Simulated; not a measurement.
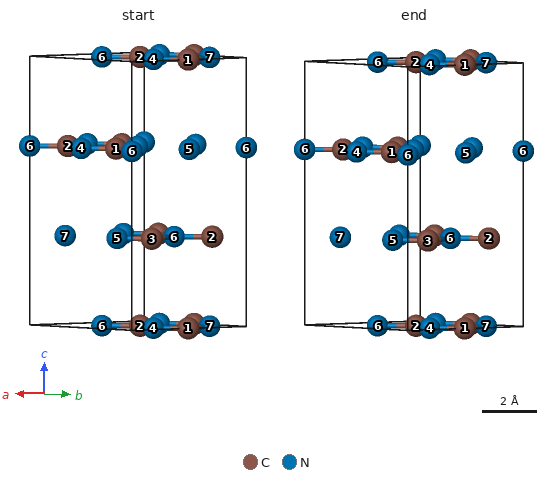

The structure of a crystal of C3N4 (set up in R3m) before (left) and after (right) a relaxation, at one scale.

Style: ball-and-stick. Shown: the conventional cell (3 times the calculation's cell), from a free direction. Lengths and directions refer to the drawn axes.

Case: volume × 0.97, shape and atoms relaxed.

All numbers below come from DFT PBEsol, scalar-relativistic, plane waves, PAW.

Input
```yaml
crystal:
  lattice:
    - [2.3538335061, 1.3589864084, 3.3660492443]
    - [-2.3538335061, 1.3589864084, 3.3660492443]
    - [0.0, -2.7179728168, 3.3660492443]
  atoms:
    - { symbol: C, position: [0.4903063009, 0.4903063009, 0.0188554247] }
    - { symbol: C, position: [0.4903063009, 0.0188554247, 0.4903063009] }
    - { symbol: C, position: [0.0188554247, 0.4903063009, 0.4903063009] }
    - { symbol: "N", position: [0.6604506596, 0.1696988425, 0.1696988425] }
    - { symbol: "N", position: [0.1696988425, 0.1696988425, 0.6604506596] }
    - { symbol: "N", position: [0.6656826289, 0.6656826289, 0.6656826289] }
    - { symbol: "N", position: [0.1696988425, 0.6604506596, 0.1696988425] }
basis:
  ecutwfc: 420
kpoints:
  mp_grid: { grid: [6, 6, 6] }
hamiltonian:
  xc: pbesol
scf:
  occupations: { method: gaussian, width: 0.02 }
output:
  forces: true
  stress: true
  eigenvalues: true
relax:
  adjacent_minimum: "off"
  f_tol: 0.01
  max_steps: 30
  cell: { stress_tol: 0.1, fix: [volume] }
```

Launched with:
```bash
dft run input.yaml --threads 2 --pin off --max-ram 5120MiB --backend cpu --events-out ev --progress --plain --runs-dir out
```

> Summarise the run.

Over 4 accepted moves (6 points after the start) the energy falls by 47.6 meV per cell of the calculation. The largest force component goes from 0.59 to 0.00075 eV/Å. Pressure: 8.05 GPa at the start and 0.36 GPa at the end. The line search rejected the trial step at point 3 of the run, counted from 0. At 1 point the geometry stayed and the basis and grid were re-selected for the new cell (energy shift of 0.3 meV per cell of the calculation at most each time). No atom moves by more than 0.005 Å relative to the cell. The drawn cell changes at constant volume: a = b 4.708 → 4.753 Å (+1.0 %), c 10.098 → 9.905 Å (−1.9 %). Near-neighbour distances that change, for instance: C1–N6 1.437 → 1.450 Å, C1–N4 1.308 → 1.321 Å. The space group stays R3m (No. 160).

A run of the PBEsol fixed-volume relaxation behind this (7 atoms in its input) took 17 s on 2 threads of Arm Neoverse V2, with a peak memory of 0.36 GiB. The host was shared, so the time is rough. The program was a development build.
